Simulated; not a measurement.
Start from this file.

```cif
data_structure
_symmetry_space_group_name_H-M 'P 63 m c'
_symmetry_Int_Tables_number 186
_cell_length_a 3.2184
_cell_length_b 3.2184
_cell_length_c 5.2431
_cell_angle_alpha 90.000
_cell_angle_beta 90.000
_cell_angle_gamma 120.000
_cell_volume 47.03
loop_
_atom_site_label
_atom_site_type_symbol
_atom_site_symmetry_multiplicity
_atom_site_Wyckoff_symbol
_atom_site_fract_x
_atom_site_fract_y
_atom_site_fract_z
_atom_site_occupancy
Ga1 Ga 2 b 0.33333 0.66667 0.99912 1
N1 N 2 b 0.33333 0.66667 0.37588 1
```

Q: What does this file describe?

A: It has the composition GaN. Space group P6_3mc (No. 186), lattice primitive hexagonal. Type of structure: wurtzite. The cell comprises 2 formula units: 2 Ga, 2 N. The polyhedra are GaN4 tetrahedra; they share corners. The neighbours of Ga are four N in a tetrahedral arrangement at 1.97 to 1.98 Å. Each N atom is coordinated by four Ga in a tetrahedral arrangement at 1.97 to 1.98 Å. The bonds build a three-dimensional framework.

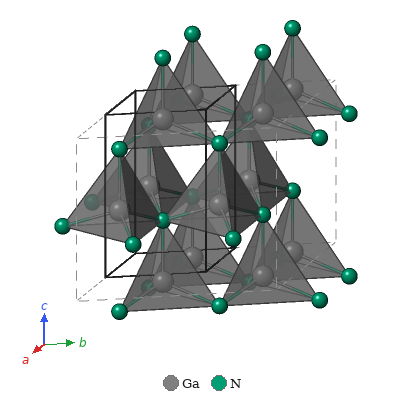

The crystal in a polyhedral representation, seen slightly off an axis. The picture spans 2×2×1 cells, one conventional unit cell being drawn with solid lines. Some neighbours outside the box are added.

The structure comes from a structure as deposited in the Crystallography Open Database. Earlier steps of the study may have refined or changed the cell and positions. It went into a calculation with the program.

Time and hardware: the PBE single point behind this (8 atoms in its input) needed 4 s on one thread of Intel Xeon Platinum 8259CL (Skylake/Cascade Lake), with a peak memory of 0.35 GiB. Command: `dft run input.yaml --threads 1 --pin off --max-ram 2560MiB --backend cpu --events-out ev --progress --plain --runs-dir out`. The host was shared, so the time is rough. The program was a development build.
